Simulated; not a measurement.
Here is a crystal structure:

```cif
data_structure
_symmetry_space_group_name_H-M 'P 1'
_symmetry_Int_Tables_number 1
_cell_length_a 3.7984
_cell_length_b 3.7984
_cell_length_c 6.8236
_cell_angle_alpha 90.000
_cell_angle_beta 90.000
_cell_angle_gamma 120.000
_cell_volume 85.26
loop_
_atom_site_label
_atom_site_type_symbol
_atom_site_fract_x
_atom_site_fract_y
_atom_site_fract_z
_atom_site_occupancy
Zr1 Zr 0.00000 0.00000 0.00000 1
Se1 Se 0.33333 0.66667 0.23200 1
Se2 Se 0.66667 0.33333 0.76800 1
```

Work out the structure from the coordinates.

The stoichiometry is ZrSe2. The atoms follow space group P-3m1 (No. 164); the Bravais lattice is primitive hexagonal. Prototype: cadmium iodide (CdI₂, 1T) type. It has 3 atoms to the cell (1 Zr, 2 Se). The polyhedra are ZrSe6 octahedra; they share edges. Each Zr atom is coordinated by six Se in an octahedral arrangement at 2.70 Å. The Se atoms are each bonded to three Zr in a trigonal pyramidal arrangement at 2.70 Å. Some metal-metal contacts may not be counted. The contacts within bonding distance build ZrSe2 layers parallel to (001).

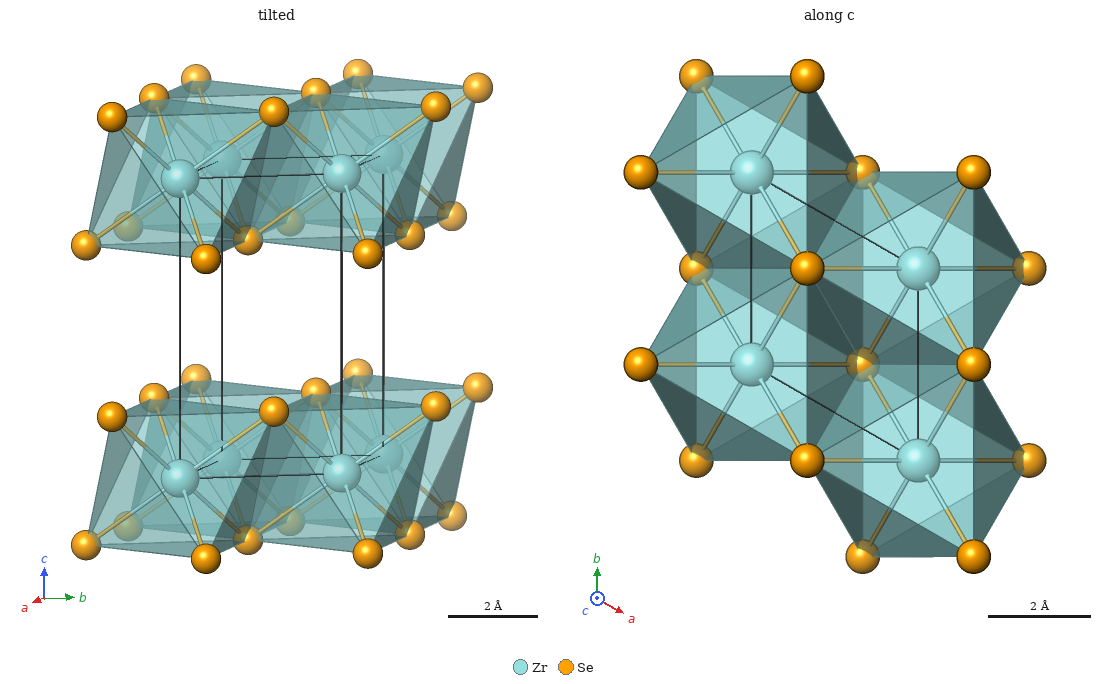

Crystal structure, polyhedral style, seen slightly off an axis and along the c axis. The wireframe shows the conventional unit cell. Some neighbours outside the box are added.

The structure comes from a structure as deposited in the Crystallography Open Database. Relaxation method: unnamed code, DFT PBE, scalar-relativistic, plane waves, PAW.

Time and hardware: the PBE cell relaxation behind this (3 atoms in its input) needed 13 s (wall time) on one thread of Intel Xeon 6975P-C (Granite Rapids), with a peak memory of 0.54 GiB. Launch command: `dft run input.yaml --threads 1 --pin off --max-ram 2560MiB --backend cpu --events-out ev --progress --plain --runs-dir out`. The host was shared, so the time is rough. The program was a development build.
